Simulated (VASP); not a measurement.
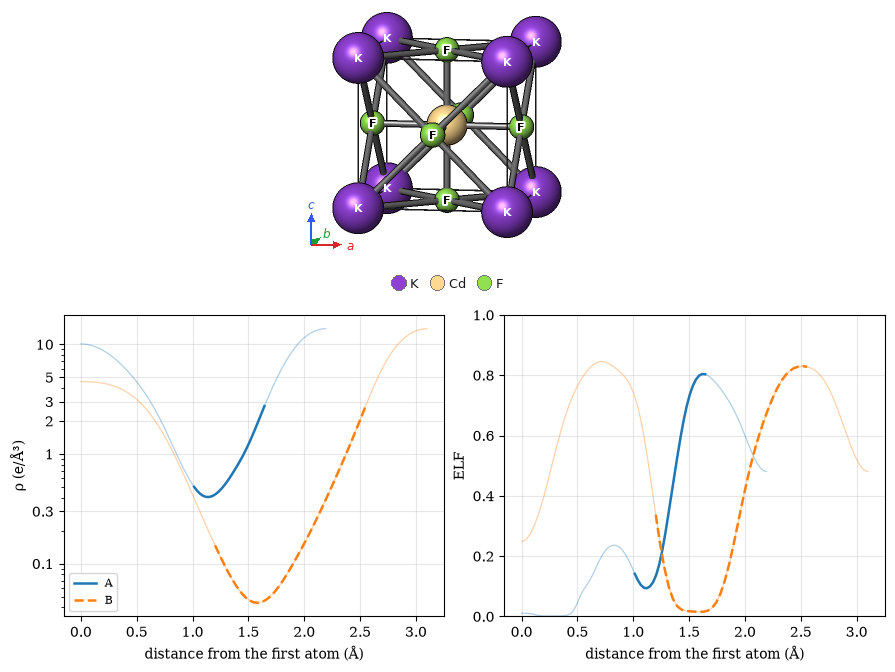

*KCdF3. Valence pseudo-density and electron localisation function along straight lines between neighbouring atoms. Thin, pale parts lie inside the atomic spheres. The structure is drawn too.*

Space group Pm-3m; a structure from a database of computed crystals, not necessarily the ambient phase.

Method: VASP 6.6.1, Kohn-Sham DFT of a periodic cell, PBEsol, VASP PAW PBE potentials, recommended.

In a PAW calculation such maps are meaningful between the atoms, not at the nuclei.

```
CELL_PARAMETERS angstrom
4.38209 0.00000 0.00000
0.00000 4.38209 0.00000
0.00000 0.00000 4.38209
ATOMIC_POSITIONS crystal
K 0.00000 0.00000 0.00000
Cd 0.50000 0.50000 0.50000
F 0.00000 0.50000 0.50000
F 0.50000 0.00000 0.50000
F 0.50000 0.50000 0.00000
```

Question: Which curve belongs to which contact (Cd–F and K–F)? The first atom named is at distance zero.

Answer: Curve A: Cd–F (2.19 Å): ρ is about 0.41 e/Å³ halfway; the ELF peaks at about 0.80 in the valence shell of F, 0.6 Å from its nucleus, and drops to about 0.10 between the two atoms: no localised pair shows between them. Curve B: K–F (3.10 Å): ρ is about 0.04 e/Å³ halfway; the ELF is about 0 at the midpoint: an ionic contact with no shared pair.

The PBEsol single point behind this (5 atoms in its input) took 18 s of wall time on one MPI rank of Intel Xeon Platinum 8259CL (Skylake/Cascade Lake). Command: `mpirun -np 1 vasp_std > vasp.out`. The host was shared with other jobs, which can slow a run.
